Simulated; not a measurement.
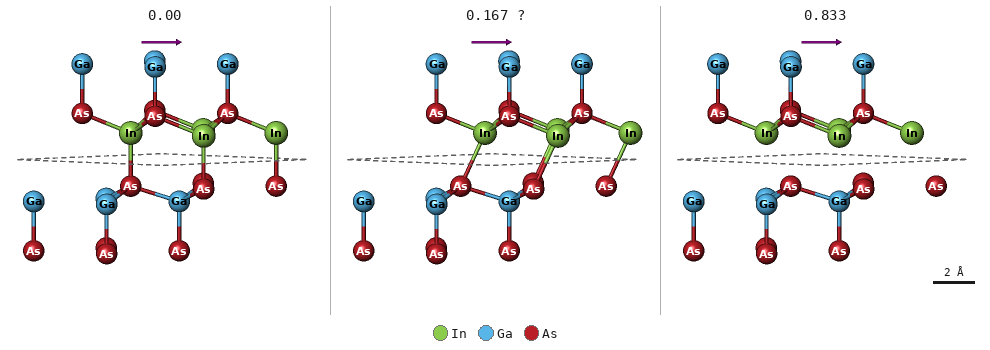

A scan of a crystal of InGaAs₂ (R3m): the crystal above a cut along the (0 0 −1) plane of the conventional cell (between a plane of As below and one of In above, 2.63 Å apart) is slid rigidly by fractions of an in-plane lattice vector 7.19 Å long (a generalised stacking fault). One cut stands in each cell, which starts 20.4 Å high; nothing is relaxed, and the dashed outline marks the cut, the arrow on top the direction of slip. Style: ball-and-stick. Shown: the layers on both sides of the cut, from the side, nearly along the cut plane.

Computed with DFT PBEsol, scalar-relativistic, plane waves, PAW. (plane-wave cutoff 420 eV; k-point mesh 13 × 13 × 3; occupations gaussian; smearing width 0.15 eV; no spin polarisation). Energies (free energies at the smearing named) are counted from the relaxed crystal.

| slip (fraction of the lattice vector) | γ (mJ/m²) |
| --- | --- |
| 0.0000 | 0 |
| 0.0833 | 107 |
| 0.1667 | ? |
| 0.3333 | 1215 |
| 0.5000 | 897 |
| 0.6667 | 935 |
| 0.8333 | 415 |

> One row is withheld. What is its energy?

A straight line between the two neighbours gives 477 mJ/m². A cubic through the four nearest rows (0.0000, 0.0833, 0.3333, 0.5000) gives, with Lagrange weights, (−0.3336)(0) + (1.0667)(107) + (0.3336)(1215) + (−0.0667)(897) = 460 mJ/m². The calculation gives 467 mJ/m², so the cubic is 7 mJ/m² too low and the straight line 10 mJ/m² too high, as the curve bends upwards here.

The whole profile:

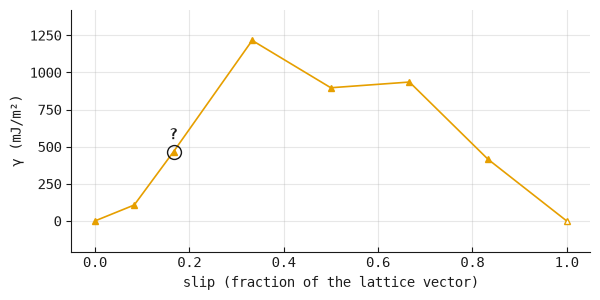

Timing: 7 of the runs behind this (PBEsol single point; inputs of 12 atoms) took 43 to 82 s of wall time each (median 73 s), on 2 threads of AMD EPYC 9R45 (Zen 5). Launch command: `dft run input.yaml --threads 2 --pin off --max-ram 5120MiB --backend cpu --events-out ev --progress --plain --runs-dir out`. The hosts were shared, and the program was a development build.
